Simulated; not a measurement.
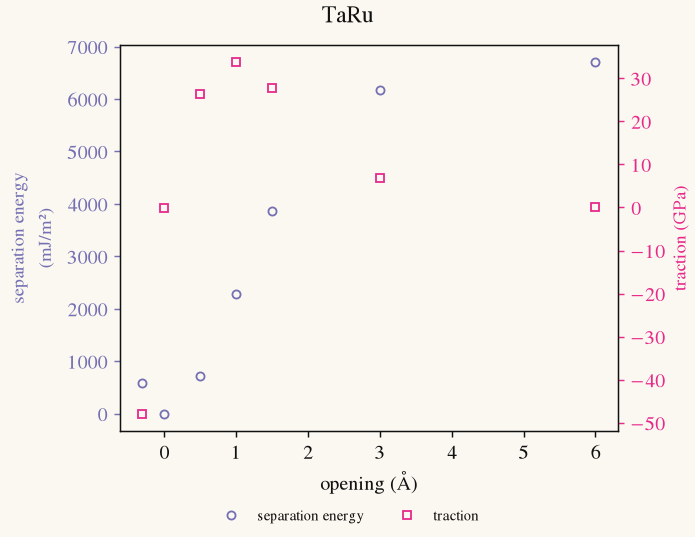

The plot gives the computed separation energy and traction against opening for TaRu, space group Pm-3m (No. 221).

Starting cell:
```xyz
6
Lattice="0.0000 -3.1398 0.0000 0.0000 0.0000 -3.1398 9.4194 0.0000 0.0000" Properties=species:S:1:pos:R:3 pbc="T T T"
Ta    0.7848   -1.5699   -1.5699
Ta    3.9246   -1.5699   -1.5699
Ta    7.0644   -1.5699   -1.5699
Ru    2.3547   -3.1398   -3.1398
Ru    5.4945   -3.1398   -3.1398
Ru    8.6343   -3.1398   -3.1398
```

Method: rigid opening of a crystal across a plane by lengthening cell vector c along the normal, one cut a cell, unrelaxed, by plane-wave density functional theory with PAW datasets, free energies less that of the undisturbed cell; scalar-relativistic. Level: PBEsol, no spin polarisation.

- wave cutoff: 420 eV
- k mesh: 19×19×7
- occupations: Gaussian
- smearing width: 0.15 eV
- k shift: (0, 0, 0) (mesh steps)
- start: relaxed
- height of the cut: 0 (fraction of cell vector c)

The points at opening 0.25 Å, 2.00 Å and 4.50 Å are left out of the plot. What values does the calculation give there?

```
opening (Å)  separation energy (mJ/m²)  traction (GPa)
       0.25                      190.1           15.10
       2.00                     5002.7           18.32
       4.50                     6659.2            0.90
```

Timing: 10 of the runs behind this (PBEsol single point; inputs of 6 atoms) took 13 to 64 s of wall time each (median 29 s), on 2 threads of Intel Xeon 6975P-C (Granite Rapids). Launch command: `dft run input.yaml --threads 2 --pin off --max-ram 5120MiB --backend cpu --events-out ev --progress --plain --runs-dir out`. The hosts were shared, so the times are rough. The program was a development build.
